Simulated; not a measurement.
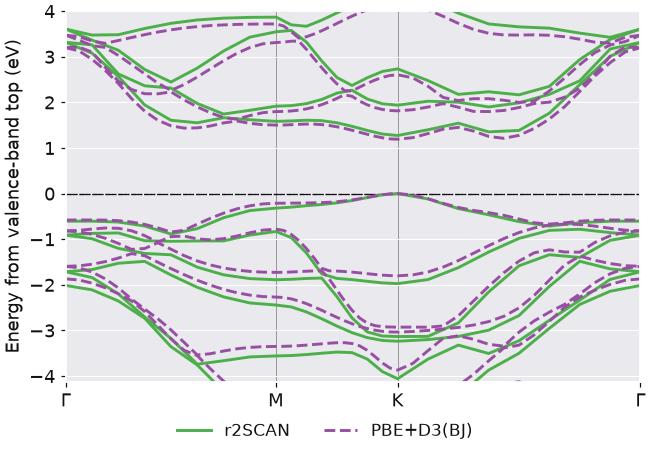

Band structures of Te2Mo (slab), 3 atoms in the cell, by two methods on the same cell. Each is counted from its own valence-band top.

Question: How do the methods compare?

Answer: r2SCAN gives a gap of 1.27 eV along the path and PBE+D3(BJ) gives a gap of 1.19 eV along the path.

Settings. r2SCAN: DFT r2SCAN, scalar-relativistic, plane waves, PAW, no spin polarisation, 12×12×1 k mesh, 500 eV cutoff. PBE+D3(BJ): DFT PBE+D3(BJ), scalar-relativistic, plane waves, PAW, no spin polarisation, 12×12×1 k mesh, 420 eV cutoff, Gaussian smearing of 0.02 eV.

Spin-orbit coupling is left out, which matters for Te.

Of two timed runs behind this (inputs of 3 atoms), the shorter took 53 s of wall time and the longer 74 s, on 2 threads of Intel Xeon Platinum 8175M (Skylake/Cascade Lake). The hosts were shared, and the program was a development build.
